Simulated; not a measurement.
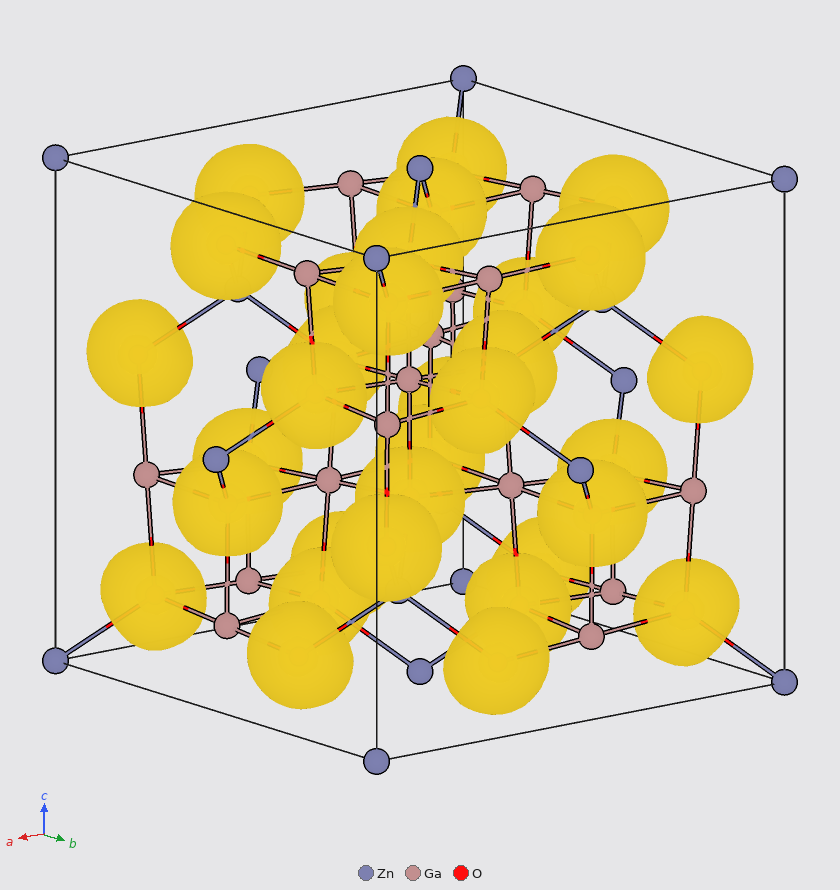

*ZnGa2O4. Isosurface of the electron localisation function at 0.65 (yellow), seen at an oblique angle. Only the valence region is drawn (cores and ρ < 0.01 e/Å³ removed). Sticks mark near contacts.*

Space group Fd-3m; a cell that goes back to a database of computed crystals (as listed there, or changed since), not necessarily the ambient phase.

Level of theory: DFT PBE, scalar-relativistic, plane waves, PAW.

Core electrons are frozen (PAW), and the valence fields are smoothed inside the atomic spheres.

### Describe the localisation domains.

The surface consists of 32 regions wrapped around O (the valence shell of each), counted in one cell of 56 atoms. Regions shared between cells count once. Profiles from the grid: Zn–O (2.00 Å): the ELF peaks at about 0.85 in the valence shell of O, 0.6 Å from its nucleus, and is about 0.25 at the midpoint; no shared electron pair shows on this line. Ga–O (2.02 Å): the ELF peaks at about 0.85 in the valence shell of O, 0.6 Å from its nucleus, and is about 0.30 at the midpoint.

### Does the calculation make it a metal, or give it a gap?

It is gapped, with a Kohn–Sham gap of 2.3 eV on the k-point mesh (the band edges may lie off the mesh, which would make the gap smaller).

The PBE cell relaxation behind this (14 atoms in its input) took 4.8 s of wall time on 8 threads of Arm Neoverse V2, with a peak memory of 0.9 GiB. The command was `dft run input.yaml --threads 8 --pin off --max-ram 16384MiB --backend cpu --events-out ev --progress --plain --runs-dir out`. The host was shared, and the program was a development build.
